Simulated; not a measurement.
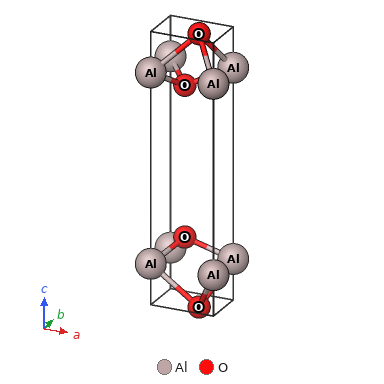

System: Al₂O₃, space group P-6m2 (No. 187). The picture shows the cell.

Structure:
```xyz
5
Lattice="2.8843 0.0000 0.0000 -1.4422 2.4979 0.0000 0.0000 0.0000 9.3368" Properties=species:S:1:pos:R:3 pbc="T T T"
Al    0.0000    0.0000    1.4004
Al    0.0000    0.0000    7.9363
O     0.0000    1.6653    2.0757
O     1.4422    0.8326    0.0000
O     0.0000    1.6653    7.2610
```

How it was computed, with an electronic-structure code: one atom of a crystal moved over a plane, all else fixed, by plane-wave density functional theory with PAW datasets, free energies less that of the undisturbed cell. Level: PBE with D3(BJ), no spin polarisation.

wave cutoff 420 eV; k mesh 12×12×4; occupations Gaussian; smearing width 0.05 eV; k shift (0, 0, 0) (mesh steps); start as given; moved atom 1; direction 1 (1, 0, 0) (Cartesian unit vector); direction 2 (0, 1, 0) (Cartesian unit vector).

Describe the result: the map of the energy change over displacement d2 and displacement d1. The grid: displacement d2 −0.45, −0.225, 0, 0.225, 0.45 Å; displacement d1 −0.45, −0.225, 0, 0.225, 0.45 Å.

At the origin the energy is lower than all eight neighbouring grid points, so a minimum lies at or close to the given structure. The energy change is least, 0.00 eV/cell, at displacement d2 of 0 Å and displacement d1 of 0 Å, and largest, 7.30 eV/cell, at displacement d2 of −0.45 Å and displacement d1 of −0.45 Å (and at equivalent points).

Energy change (eV/cell); rows displacement d1 (Å), columns displacement d2 (Å):
```csv
,-0.45,-0.225,0,0.225,0.45
-0.45,7.30,4.19,1.88,1.00,2.10
-0.225,2.17,1.11,0.40,0.60,2.75
0,0.84,0.28,0.00,0.53,3.06
0.225,2.17,1.11,0.40,0.60,2.75
0.45,7.30,4.19,1.88,1.00,2.10
```

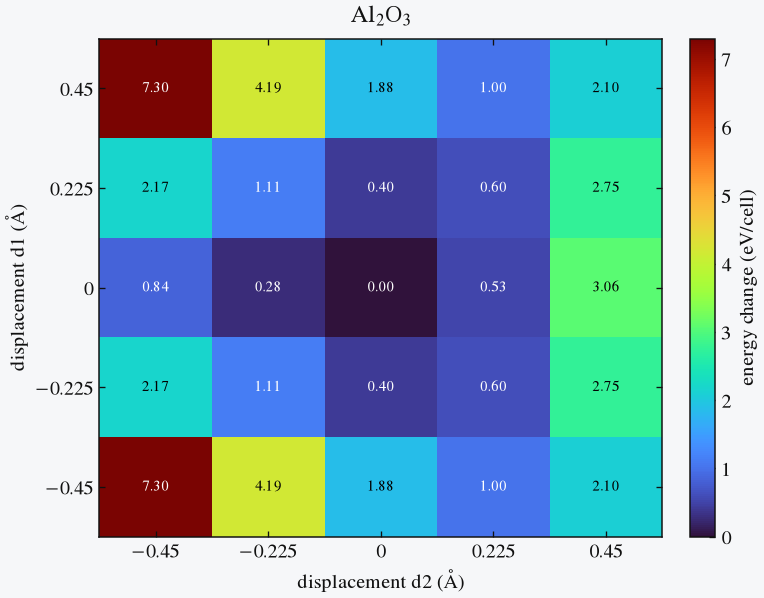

Limits of the calculation: atoms far too close at some points of the scan; reference crystal is not relaxed.

Time and hardware: 15 of the runs behind this (PBE+D3(BJ) single point; inputs of 5 atoms) took 17 to 86 s of wall time each (median 48 s), on one thread of Intel Xeon at 2.5 GHz (Skylake/Cascade Lake). Launch command: `dft run input.yaml --threads 1 --pin off --max-ram 2560MiB --backend cpu --events-out ev --progress --plain --runs-dir out`. The hosts were shared, so the times are rough. The program was a development build.
